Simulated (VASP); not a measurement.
IrO2, space group Pa-3 (No. 205), a = 4.903 Å, b = 4.903 Å, c = 4.903 Å, α = 90.00°, β = 90.00°, γ = 90.00°

```json
{"site": "Ir", "Wyckoff": "4a", "x": "0.0000", "y": "0.0000", "z": "0.0000"}
{"site": "O", "Wyckoff": "8c", "x": "0.3499", "y": "0.3499", "z": "0.3499"}
```

Origin: a cell listed in the Materials Project, as set up for an electronic-structure calculation.

Describe the coordination of Ir.

Answer. IrO6: a slightly distorted octahedron (coordination number 6, S = 0.98; next best trigonal prism, S = 16.6). Bonds: 6 × Ir–O 2.01 Å. The next neighbour, not counted, lies at 2.97 Å.

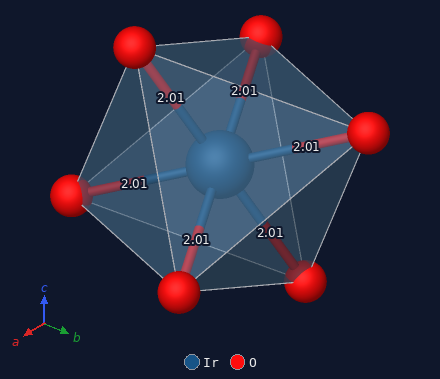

The polyhedron about Ir. The shape measure S (0 to 100) is the computed least-squares distance from an ideal polyhedron; S = 0 means ideal.

The PBE single point behind this (12 atoms in its input) took 83 s on one MPI rank of Intel Xeon 6975P-C (Granite Rapids). Command: `mpirun -np 1 vasp_std > vasp.out`. The host was shared with other jobs.
